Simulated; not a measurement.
System: antifluorite-type Be2C, space group Fm-3m (No. 225), 3 atoms in the primitive cell. The cell is scaled uniformly. Level of theory: LDA, built-in PAW set, no spin polarisation, no spin-orbit coupling, 14×14×14 k mesh, 420 eV cutoff, Fermi-Dirac smearing of 0.08 eV.

At 6.90 Å³/atom the lowest conduction levels at the points plotted lie 3.99 eV (Γ) and 1.17 eV (X) above the valence top at Γ.

### How does each level move from 6.49 Å³/atom to 7.17 Å³/atom?

Γ falls by 0.18 eV and X falls by 0.05 eV. Straight lines against ln V have slopes of −1.8 eV at Γ and −0.5 eV at X.

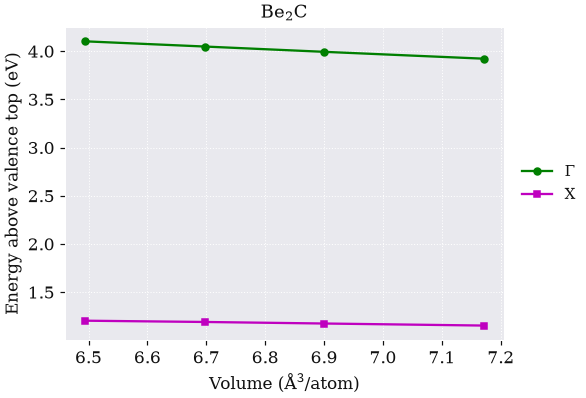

Lowest conduction level at Γ, counted from the valence-band top at Γ, and the lowest one over the whole k mesh, at X.

```
      volume  Γ (eV)  X (eV)  pressure (GPa)
6.49 Å³/atom    4.10    1.20            −0.5
6.70 Å³/atom    4.05    1.19            −6.8
6.90 Å³/atom    3.99    1.17           −12.2
7.17 Å³/atom    3.92    1.15           −18.4
```

The PAW data sets were made with another functional. LDA, GGA and most meta-GGA functionals understate gaps.

Timing: 4 timed runs behind this (inputs of 3 atoms) took 1.5 to 1.9 s of wall time each, on one thread of Intel Xeon Platinum 8488C (Sapphire Rapids). Launch command: `dft run input.yaml --threads 1 --pin off --max-ram 4096MiB --backend cpu --events-out ev --progress --plain --runs-dir out`. The hosts were shared, and the program was a development build.
